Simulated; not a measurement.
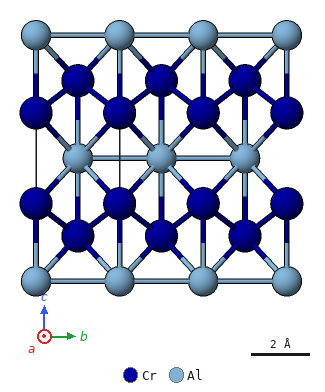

This is the input geometry for a relaxation of a crystal of AlCr$_{2}$ (set up in I4/mmm). Style: ball-and-stick. Shown: the conventional cell (2 times the calculation's cell), repeated 1 × 3 × 1 with one cell outlined, along the a axis. Lengths and directions refer to the drawn axes.

The run lets cell and atoms move.

Method: Kohn-Sham DFT of a periodic cell, PBE, built-in PAW.

The input:
```yaml
crystal:
  lattice:
    - [-1.465389668, 1.465389668, 4.3128422586]
    - [1.465389668, -1.465389668, 4.3128422586]
    - [1.465389668, 1.465389668, -4.3128422586]
  atoms:
    - { symbol: Cr, position: [0.68450727, 0.68450727, 0.0], spin: 3.0 }
    - { symbol: Cr, position: [0.31549273, 0.31549273, 0.0], spin: 3.0 }
    - { symbol: Al, position: [0.0, 0.0, 0.0] }
hamiltonian:
  xc: pbe
  pseudopotentials: { kind: paw }
magnetization:
  spin_polarized: true
kpoints:
  mp_grid: { grid: [13, 13, 13] }
scf:
  occupations: { method: fermi_dirac, width: 0.05 }
output:
  forces: true
  stress: true
relax:
  f_tol: 0.01
  max_steps: 40
  cell: { stress_tol: 0.05 }
```

Run as
```bash
dft run input.yaml --threads 2 --pin off --max-ram 5632MiB --backend cpu --events-out ev --progress --plain --runs-dir out
```

> Predict the outcome.

No atom moves by more than 0.005 Å relative to the cell. The drawn cell changes as follows: a = b 2.931 → 2.955 Å (+0.8 %), c 8.626 → 8.651 Å (+0.3 %); the volume changes by +2.0 %. Among the contacts that change: Al–Al 2.931 → 2.955 Å, Cr–Cr 2.360 → 2.377 Å, Al–Cr 2.613 → 2.630 Å, Al–Cr 2.721 → 2.729 Å. The space group stays I4/mmm (No. 139). The energy falls by 3.1 meV per atom in 3 accepted moves (4 points after the start). Largest force component: 0.058 eV/Å at the start, 0.00077 eV/Å at the end. Pressure: 3.95 GPa at the start and 0.00 GPa at the end. The SCF was repeated once at an unchanged geometry on a basis and grid sized afresh for the cell, which shifted the energy by 0.1 meV per atom at most. The program noted that the starting moments weren't kept.

The end point in the same view:

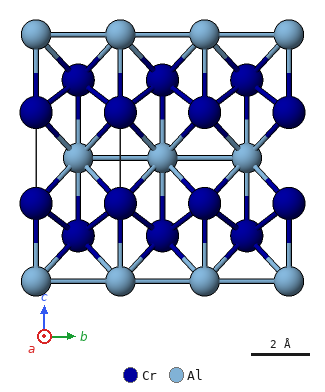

Limits of the set-up: only the magnetic order of this start and cell was tried (total moment 0.0 μB per cell).

Run time: the PBE cell relaxation behind this (3 atoms in its input) took 35 s on 2 threads of Intel Xeon Platinum 8488C (Sapphire Rapids), with a peak memory of 0.6 GiB. The host was shared, so the time is rough. The program was a development build.
